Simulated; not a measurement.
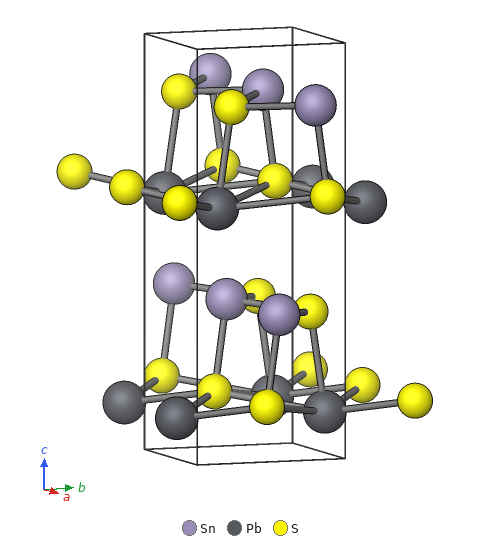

This ball-and-stick model is shown slightly off an axis. One conventional unit cell is outlined, and atoms on its boundary appear in each equivalent place. Atoms of adjacent cells appear where they bond to atoms in the box.

SnPbS₂, space group Pmc2_1 (No. 26), a = 4.056 Å, b = 4.341 Å, c = 11.473 Å, α = 90.00°, β = 90.00°, γ = 90.00°. Starting structure: a structure listed in the Materials Project. Earlier steps of the study, as a rule a relaxation of our own, may have changed the cell and positions, so they can lie some per cent off the listed ones. It went into a calculation with the program.

This one geometry was computed with an electronic-structure code (DFT, plane waves, PAW) at five levels of theory: r2SCAN, PBE, HSE06, PBE with spin-orbit coupling and PBE0.

**Which level gives the highest pressure at this volume, and what does that say about its equilibrium volume?**

Highest: PBE (2.1 GPa) and PBE with spin-orbit coupling (2.0 GPa), which points to the largest equilibrium volume. Lowest, with the smallest volume: HSE06 (0.5 GPa) and PBE0 (0.4 GPa). Levels within 0.5 GPa of each other can't be told apart.

**How does the band gap change with the level of theory?**

PBE with spin-orbit coupling: a gap of 0.44 eV, indirect; PBE: a gap of 0.77 eV, indirect; r2SCAN: a gap of 1.02 eV, indirect; HSE06: a gap of 1.18 eV, indirect; PBE0: a gap of 1.72 eV, indirect.

**Collect the results in a table.**

| level | cutoff (eV) | k-mesh of the run's cell | gap (eV) | pressure (GPa) |
| --- | --- | --- | --- | --- |
| r2SCAN | 500 | 6×6×2 | 1.02 | 1.0 |
| PBE | 420 | 6×6×2 | 0.77 | 2.1 |
| HSE06 | 420 | 4×4×2 | 1.18 | 0.5 |
| PBE with spin-orbit coupling | 420 | 6×6×2 | 0.44 | 2.0 |
| PBE0 | 420 | 4×4×2 | 1.72 | 0.4 |

Gaps are taken on the k-mesh, the band path or extra points of each run.

Timing: 5 timed runs behind this (inputs of 8 atoms) needed 20 s to 3.7 min of wall time each (median 98 s), on 4 threads of Arm Neoverse V1. Of these: r2SCAN single point, 20 s; PBE band structure, 27 s; HSE06 single point, 3.6 min; PBE0 single point, 3.7 min. Launch command: `dft run input.yaml --threads 4 --pin off --max-ram 5529MiB --backend cpu --events-out ev --progress --plain --runs-dir out`. This isn't a like-for-like benchmark. The hosts were shared, so the times are rough. The program was a development build.
